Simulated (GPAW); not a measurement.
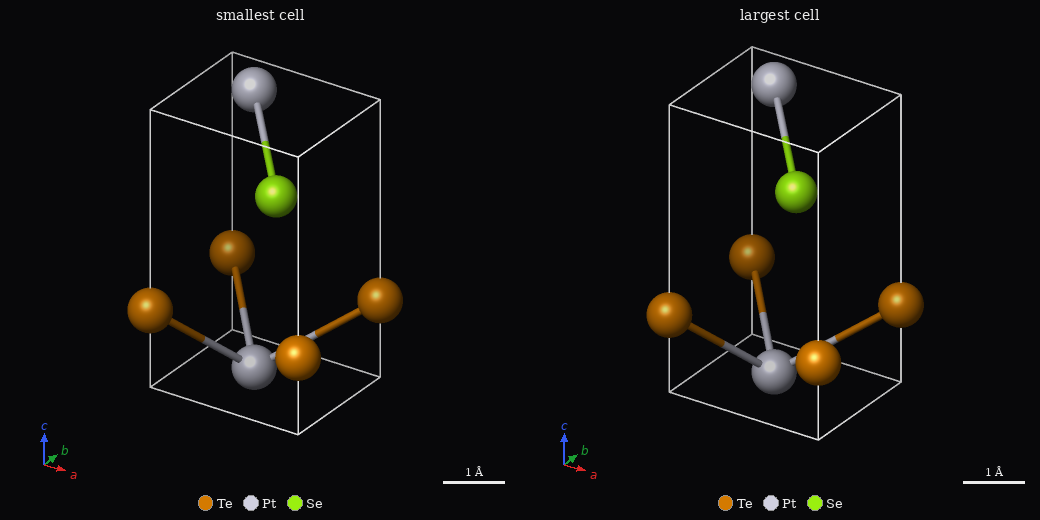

TePtSe, space group P3m1 (No. 156), relaxed (cell and atoms, zero pressure) with five choices of dispersion term on top of PBEsol; the smallest and the largest of the relaxed conventional cells are drawn to one scale (sticks follow a distance rule). The start was a structure listed in the Materials Project. It needn't be the stable form of this composition.

Alike in all runs: GPAW 26.7.0; functional PBEsol; potentials PAW data sets generated in the run's folder for this functional; cutoff 600 eV; k mesh 6 × 6 × 4 on the run's cell of 3 atoms; occupations fermi-dirac, width 0.05 eV; no spin polarisation; no spin-orbit coupling. All runs are metallic.

| level | volume (Å³/atom) | a (Å) | c (Å) |
| --- | --- | --- | --- |
| none | 21.80 | 3.905 | 4.954 |
| D3 | 20.85 | 3.888 | 4.779 |
| D4 | 21.12 | 3.886 | 4.844 |
| D3(BJ) | ? | ? | ? |
| D3(BJ)-ATM | 20.89 | 3.880 | 4.808 |

### What does D3(BJ) give?

Volume 20.74 Å³/atom; a 3.875 Å; c 4.785 Å. That is the smallest volume of all.

### Order the levels by the relaxed volume, smallest first.

D3(BJ) (20.74 Å³/atom), D3 (20.85 Å³/atom), D3(BJ)-ATM (20.89 Å³/atom), D4 (21.12 Å³/atom), none (21.80 Å³/atom). Rows within a few tenths of a per cent can't be told apart.

Caveat: the grids may change between steps; the relaxed volumes lie -12 to -7 % from the starting cell; pairwise dispersion terms can overbind metals strongly; spin-orbit coupling is left out, which matters for Pt, if less for volumes and forces than for levels.

Run times: 5 timed runs behind this (inputs of 3 atoms) took 6.8 to 11 min of wall time each (median 7.3 min), on one thread of Arm Neoverse V1. Among them: PBEsol+D3(BJ) cell relaxation, 6.8 min; PBEsol cell relaxation, 7.3 min; PBEsol+D3 cell relaxation, 7.4 min; PBEsol+D4 cell relaxation, 11 min. Each time covers all that its run computed. The hosts were shared, so the times are rough.
